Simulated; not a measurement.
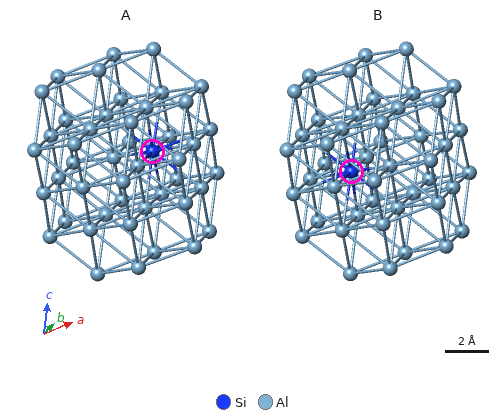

The two relaxed end points of a path for a defect cell of composition Al₂₅Si (26 atoms in the cell). The picture is a ball-and-stick view of the atoms within 5.6 Å of the middle of the path, seen slightly off an axis. The moving atom is ringed, with any periodic copies. Bonds to atoms that aren't drawn are left out.

Level of theory: DFT PBE, scalar-relativistic, plane waves, PAW.

Run with plane-wave cutoff 420 eV; k-point mesh 3 × 3 × 3; Gaussian smearing 0.1 eV; 5 movable images; climbing image.

Start:
```
Si Al
1.0
    -6.06243   -6.06243    0.00000
    -6.06243    0.00000   -6.06243
     0.00000   -6.06243   -6.06243
Si Al
1 25
Direct
  0.65957 0.66667 0.66667
  0.00633 0.66667 0.66667
  0.65953 0.34281 0.66789
  0.33351 0.33911 0.66538
  0.99781 0.33323 0.67134
  0.66904 0.00010 0.66200
  0.33690 0.99052 0.66544
  0.00467 0.99422 0.66795
  0.65953 0.66789 0.34281
  0.33351 0.66538 0.33911
  0.99781 0.67134 0.33323
  0.66478 0.33432 0.33432
  0.33742 0.33308 0.33308
  0.99636 0.33380 0.33380
  0.66773 0.00026 0.33307
  0.33287 0.99593 0.33740
  0.99857 0.99942 0.33391
  0.66904 0.66200 0.00010
  0.33690 0.66544 0.99052
  0.00467 0.66795 0.99422
  0.66773 0.33307 0.00026
  0.33287 0.33740 0.99593
  0.99857 0.33391 0.99942
  0.67025 0.00025 0.00025
  0.33063 0.99953 0.99953
  0.00008 0.99902 0.99902
```

End:
```
CELL_PARAMETERS angstrom
-6.06243 -6.06243 0.00000
-6.06243 0.00000 -6.06243
0.00000 -6.06243 -6.06243
ATOMIC_POSITIONS crystal
Si 0.34043 0.66667 0.66667
Al 0.99367 0.66667 0.66667
Al 0.66310 0.34281 0.66789
Al 0.33096 0.33323 0.67134
Al 0.99533 0.33911 0.66538
Al 0.66649 0.99422 0.66795
Al 0.34047 0.99052 0.66544
Al 0.00219 0.00010 0.66200
Al 0.66310 0.66789 0.34281
Al 0.33096 0.67134 0.33323
Al 0.99533 0.66538 0.33911
Al 0.66937 0.33380 0.33380
Al 0.32975 0.33308 0.33308
Al 0.99992 0.33432 0.33432
Al 0.66713 0.99593 0.33740
Al 0.33227 0.00026 0.33307
Al 0.00143 0.99942 0.33391
Al 0.66649 0.66795 0.99422
Al 0.34047 0.66544 0.99052
Al 0.00219 0.66200 0.00010
Al 0.66713 0.33740 0.99593
Al 0.33227 0.33307 0.00026
Al 0.00143 0.33391 0.99942
Al 0.66258 0.00025 0.00025
Al 0.33522 0.99902 0.99902
Al 0.00364 0.99953 0.99953
```

> What barrier does the band find between them, and by what path?

The barrier is about 0.45 eV in both directions, with image 3 at the top; the ends have the same energy. The Si atom travels furthest, 2.74 Å from end to end, along −a, on a straight line. At the highest image its nearest neighbour (Al) is 2.56 Å away, against 2.77 Å at the start, and the surrounding atoms stand up to 0.16 Å off the mean of their end positions. The band converged in 4 iterations, with a climbing image at the top.

Energies of the converged images:

```csv
image,path (Å),E (eV)
0,0.00,0.000
1,0.48,0.095
2,0.96,0.327
3,1.44,0.447
4,1.91,0.327
5,2.39,0.095
6,2.87,0.000
```

The geometry at the top of the path:

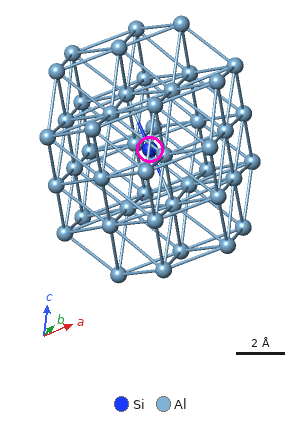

The run took 4.4 min on 4 threads of Arm Neoverse V2, with other jobs on the host, peak memory 2.7 GiB.
